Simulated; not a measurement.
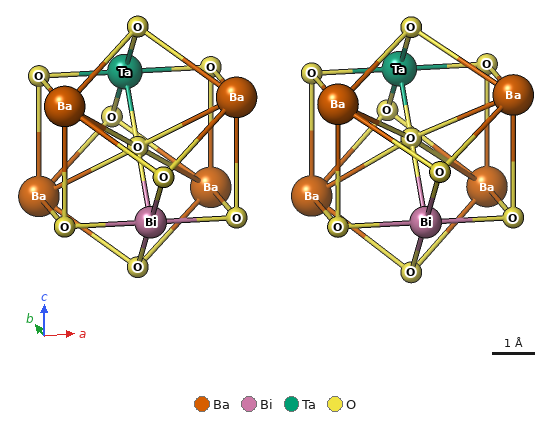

Two geometries of crystalline Ba2TaBiO6 (set up in P4/mmm), drawn at one scale. One is the start of a relaxation, the other its converged end. Style: ball-and-stick. Shown: the atoms within 4.2 Å of the atom that moves most (axes of the cell of the calculation), slightly off an axis.

Theory: DFT PBE, scalar-relativistic, plane waves, PAW. Set-up: plane-wave cutoff 420 eV; k-point mesh 8 × 6 × 6; occupations gaussian; smearing width 0.1 eV; no spin polarisation; cell and atoms relaxed; force threshold 0.01 eV/Å; at most 45 steps.

Question: Which one is relaxed?

Answer: The right one is the relaxed one. Case: superlattice of 1 and 1 planes along [1 1 0]. Over 6 accepted moves (8 points after the start) the energy falls by 225 meV per atom. Largest force component: 3.4 eV/Å at the start, under 0.0001 eV/Å at the end. Pressure: 4.04 GPa at the start and 0.01 GPa at the end. The SCF was repeated twice at an unchanged geometry on a basis and grid sized afresh for the cell, which shifted the energy by 3.4 meV per atom at most. The largest moves relative to the cell, 0.21 Å, are those of O atoms. Ba and Bi and Ta stay in place. The drawn cell changes as follows: a 4.266 → 4.350 Å (+2.0 %), b = c 6.032 → 6.146 Å (+1.9 %); the volume changes by +5.9 %. Some distances before and after: Bi–O 2.133 → 2.378 Å, O–Ta 2.133 → 1.968 Å, Ba–O 3.016 → 3.081 Å, Bi–O 2.133 → 2.175 Å. Among the angles between lasting bonds that change: Ba–O–Ba 180.0° → 172.4°, Ba–O–Ta 90.0° → 93.8°, Ba–O–Bi 90.0° → 86.2°. The space group stays P4/mmm (No. 123). The run took 96 s on 2 threads of Intel(R) Xeon(R) Platinum 8375C CPU @ 2.90GHz (Ice Lake) (shared host), peak memory 0.76 GiB.
